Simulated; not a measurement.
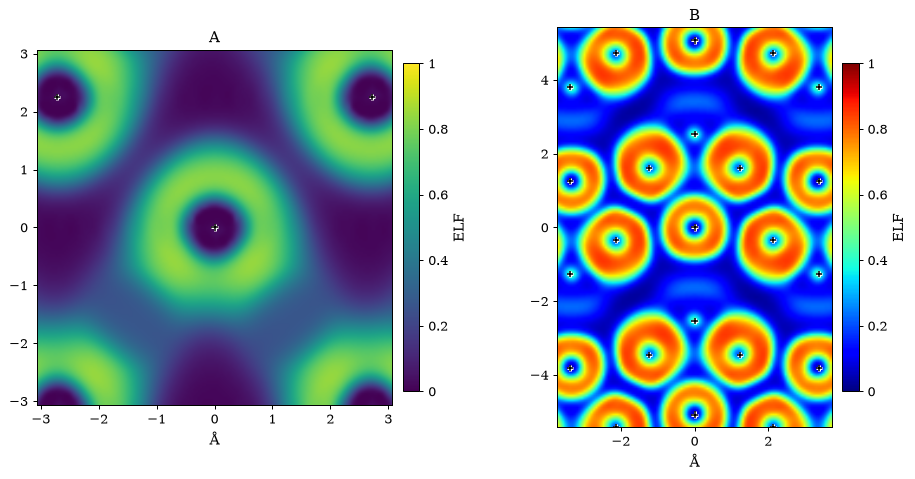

The ELF of 2 systems, each on a plane through atoms (crosses mark nuclei in the plane).

Computed with DFT PBEsol, scalar-relativistic, plane waves, PAW.

System 1: ZrSiO$_{4}$, the (010) plane of the conventional cell. Space group I4₁/amd; not relaxed (largest force 1.6 eV/Å); computed pressure about 53 GPa in this cell; PAW files of the earlier set (soft_1).

System 2: GaP, the (101) plane of the conventional cell. Space group P2₁; not relaxed (largest force 1.0 eV/Å); PAW files of the earlier set (soft_1).

Q: Which map belongs to which system?

A: Panel A is system 2, GaP: the plane holds P. Panel B is system 1, ZrSiO$_{4}$: the plane holds Zr, Si and O. Si–O (1.54 Å): the ELF peaks at about 0.85 between the atoms; a polar covalent bond.

Timing: of two timed runs behind this (PBEsol single point; inputs of 4 to 12 atoms), the shorter took 10 s of wall time and the longer 59 s, on 1 to 4 threads of Arm Neoverse N1. The hosts were shared, and the program was a development build.
